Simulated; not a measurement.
**TiO2: density, localisation and related maps**

```cif
data_structure
_symmetry_space_group_name_H-M 'P 1'
_symmetry_Int_Tables_number 1
_cell_length_a 5.3426
_cell_length_b 5.3906
_cell_length_c 9.5842
_cell_angle_alpha 90.000
_cell_angle_beta 89.999
_cell_angle_gamma 90.000
_cell_volume 276.02
loop_
_atom_site_label
_atom_site_type_symbol
_atom_site_fract_x
_atom_site_fract_y
_atom_site_fract_z
_atom_site_occupancy
Ti1 Ti 0.25000 0.75000 0.25000 1
Ti2 Ti 0.75000 0.25000 0.25000 1
Ti3 Ti 0.25000 0.25000 0.75000 1
Ti4 Ti 0.75000 0.75000 0.75000 1
Ti5 Ti 0.00000 0.50002 0.00000 1
Ti6 Ti 0.50000 0.00002 0.00000 1
Ti7 Ti 0.00000 0.00002 0.50000 1
Ti8 Ti 0.50000 0.50002 0.50000 1
O1 O 0.25000 0.75001 0.45725 1
O2 O 0.75000 0.25001 0.45725 1
O3 O 0.25000 0.25001 0.95725 1
O4 O 0.75000 0.75001 0.95725 1
O5 O 0.00000 0.00000 0.29275 1
O6 O 0.50000 0.50000 0.29275 1
O7 O 0.00000 0.50000 0.79275 1
O8 O 0.50000 0.00000 0.79275 1
O9 O 0.25000 0.75001 0.04275 1
O10 O 0.75000 0.25001 0.04275 1
O11 O 0.25000 0.25001 0.54275 1
O12 O 0.75000 0.75001 0.54275 1
O13 O 0.00000 0.50000 0.20725 1
O14 O 0.50000 0.00000 0.20725 1
O15 O 0.00000 0.00000 0.70725 1
O16 O 0.50000 0.50000 0.70725 1
```

Space group Fddd (the run itself found C2/c); a cell that goes back to a database of computed crystals (as listed there, or changed since), not necessarily the ambient phase; started from the database structure prototype, which need not be the ambient phase; changed on purpose from its base cell (uniaxial y strain +0.9%); computed pressure about 3 GPa in this cell; computed without spin polarisation.

Theory: DFT, PBE, plane waves, PAW.

In a PAW calculation such maps are meaningful between the atoms, not at the nuclei.

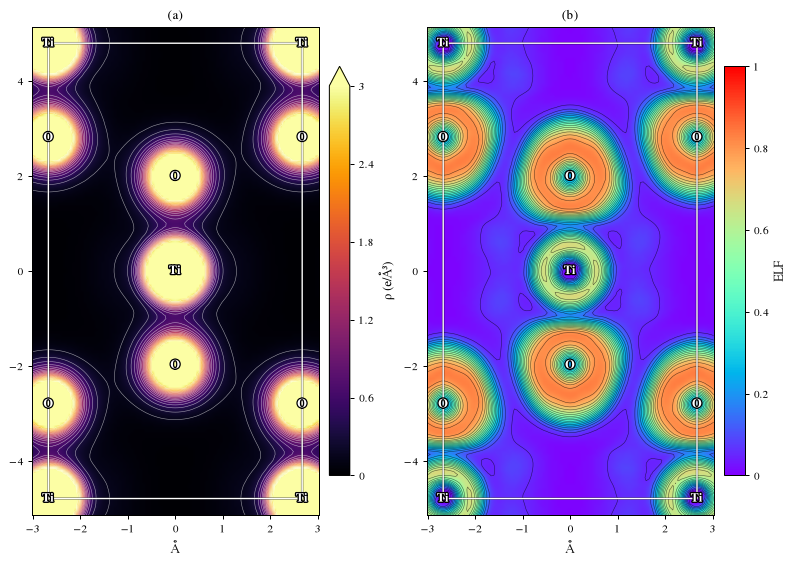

Figure 1. (a) valence charge density (pseudo); (b) electron localisation function on the (010) plane of the conventional cell.

What does the map show?

- Atoms in the plane: Ti and O.
- Ti–O (1.99 Å): ρ at the midpoint is about 0.67 e/Å³; the ELF peaks at about 0.85 in the valence shell of O, 0.6 Å from its nucleus, and is about 0.20 at the midpoint (no shared electron pair shows on this line).
- Between the atoms the lowest density in this plane is 0.01 e/Å³.
- The features right at Ti lie inside the PAW spheres, where the map follows smoothed inner orbitals and isn't to be read closely.

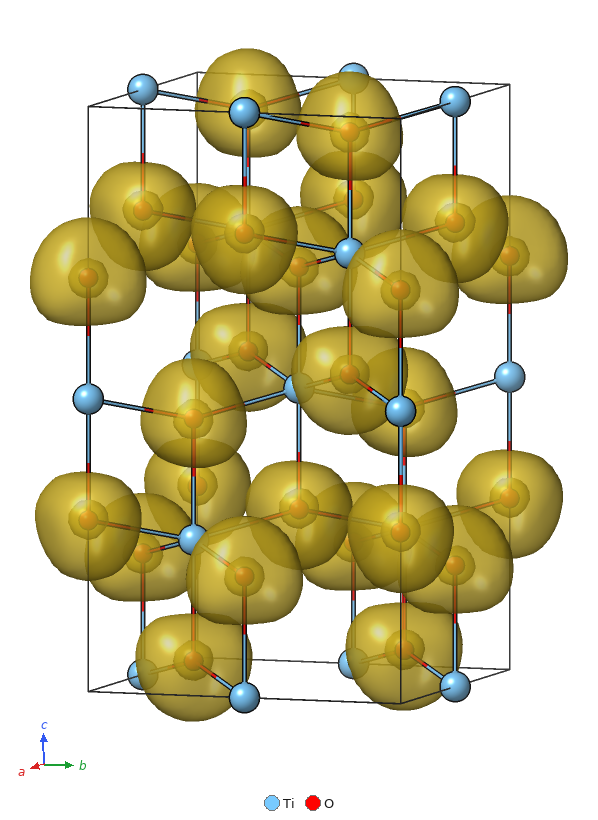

Figure 2. Isosurface of the ELF at 0.65 (yellow), seen slightly off an axis. Only the valence region is drawn (cores and ρ < 0.01 e/Å³ removed). Sticks mark near contacts.

What do the ELF domains correspond to?

The surface consists of 16 regions wrapped around O (the valence shell of each), counted in one cell of 24 atoms. Regions shared between cells count once. Profiles from the grid: Ti–O (1.94 Å): the ELF peaks at about 0.85 in the valence shell of O, 0.6 Å from its nucleus, and is about 0.20 at the midpoint (no shared electron pair shows on this line).

Does the calculation give a band gap?

It is gapped, with a Kohn–Sham gap of 2.1 eV at the computed k-points, an upper bound to the gap of this method.

The PBE single point behind this (6 atoms in its input) took 6.1 s of wall time on 4 threads of Arm Neoverse V2, with a peak memory of 0.51 GiB. The command was `dft run input.yaml --threads 4 --pin off --max-ram 4608MiB --backend cpu --events-out ev --progress --plain --runs-dir out`. The host was shared, so the time is rough. The program was a development build.
